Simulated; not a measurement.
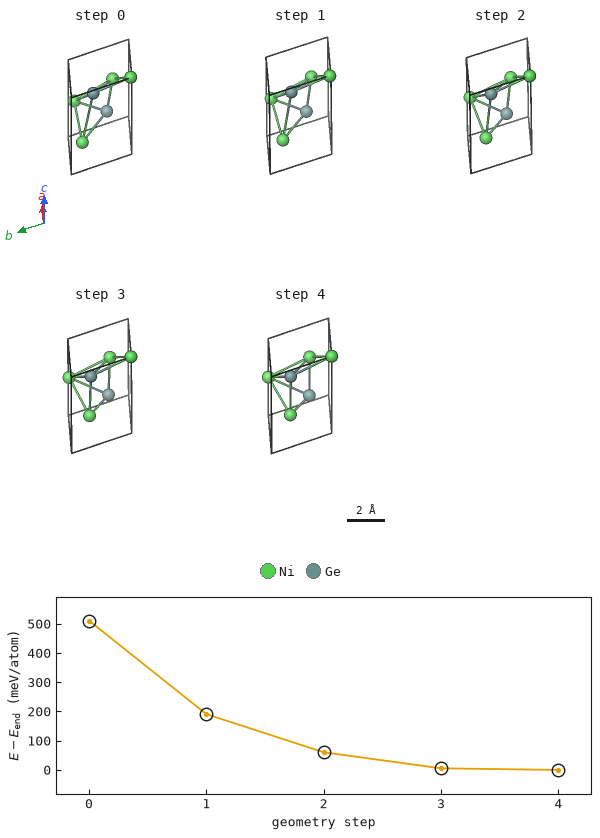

Frames of a relaxation of crystalline Ni2Ge (set up in P1), marked on the history of the run. Style: ball-and-stick. Shown: the cell of the calculation, reduced to other axes, from a free direction. Lengths and directions refer to the drawn axes.

Case: all atoms moved at random, sigma 0.25 Å for each component; relaxed back.

All numbers below come from an electronic-structure code, DFT PBEsol, scalar-relativistic, plane waves, PAW. Set-up: plane-wave cutoff 420 eV; k-point mesh 12 × 12 × 8; occupations gaussian; smearing width 0.15 eV; no spin polarisation; cell and atoms relaxed; force threshold 0.01 eV/Å; at most 80 steps.

> What happens along the run?

The run was cut off at its time limit before the relaxation converged, so the last structure is only a point on the way. The energy falls by 511 meV per atom in 4 geometry steps. Largest force component: 5.1 eV/Å at the start, 0.015 eV/Å at the end. Pressure: 28.50 GPa at the start and −0.42 GPa at the end. A Ni atom moves most relative to the cell: 0.58 Å along [0 −3 1]. Largest moves by element: Ni 0.58 Å, Ge 0.39 Å. The drawn cell changes as follows: a 3.972 → 3.987 Å (+0.4 %), b unchanged at 3.972 Å, c 5.014 → 5.021 Å (+0.1 %), α 90.0° → 89.8°, γ 120.0° → 120.2°; the volume changes by +0.3 %. Some distances before and after: Ni–Ni 3.380 → 2.613 Å, Ge–Ni 1.971 → 2.603 Å, Ni–Ni 2.039 → 2.613 Å, Ge–Ni 3.064 → 2.510 Å. Within 0.06 Å the space group is P1 at the start and P6_3/mmc at the end; at a tighter tolerance it can be lower. The run took 17 min on 2 threads of Arm Neoverse V1, on a shared host, peak memory 1.8 GiB. From step 0 to 1: a Ni atom moves most (0.14 Å), volume +3.9 %, energy −320 meV per atom. From step 1 to 2: a Ni atom moves most (0.20 Å), volume −2.4 %, energy −130 meV per atom. From step 2 to 3: a Ni atom moves most (0.20 Å), volume −1.8 %, energy −54.9 meV per atom. From step 3 to 4: a Ge atom moves most (0.07 Å), volume +0.7 %, energy −5.5 meV per atom.

```tsv
step	E − E(0), meV/atom	largest force component, eV/Å	pressure, GPa	volume, Å³/atom
0	0.00	5.0910	28.50	11.418
1	-320.00	2.5713	5.88	11.864
2	-450.46	0.8765	2.49	11.574
3	-505.37	0.2647	1.31	11.368
4	-510.92	0.0152	-0.42	11.447
```

Limits of the set-up: an element that often carries a moment was run without spin polarisation.
